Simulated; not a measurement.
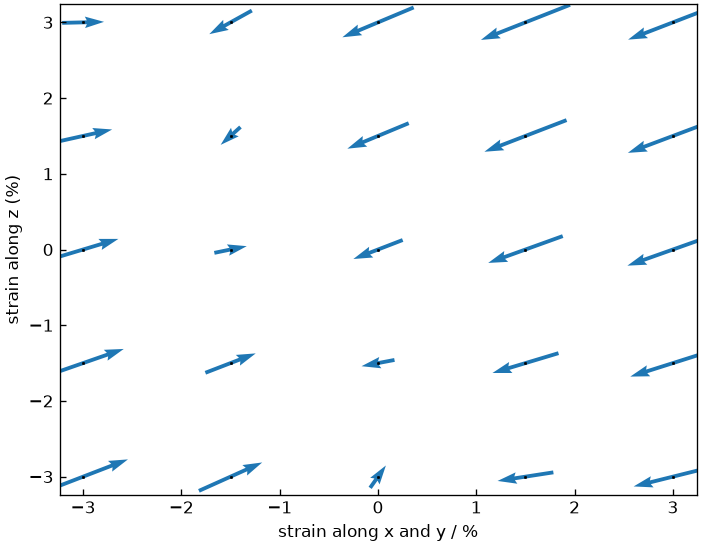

ScAl (Pm-3m, No. 221; 2 atoms in the cell). 
- The cell is strained homogeneously, by one strain along x and y and another along z, with fractional coordinates fixed (x, y and z along the cube axes).
- Coordinates scanned: (1) strain along x and y; (2) strain along z.
- Grid: 5 × 5 points.
- Points are written as (first, second).
- The reference cell is the one listed in the database, not relaxed at this level.
- Method: DFT PBEsol, scalar-relativistic, plane waves, PAW. Settings: cutoff 420 eV, k-mesh 14×14×14, gaussian smearing 0.15 eV, no spin polarisation.

In the figure: dots at the grid points, arrows along the force (downhill), their lengths compressed.

> The arrows alone are given. Where is the energy lowest?

The arrows converge at about (−0.8 %, −0.8 %) (read from the interpolated surface).

The energy map of the same scan:

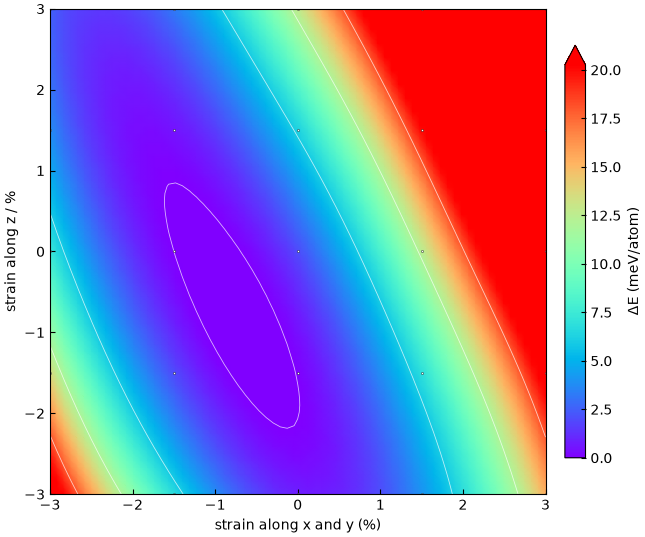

Energies are in meV/atom, from the lowest grid point; between grid points the surface is interpolated.
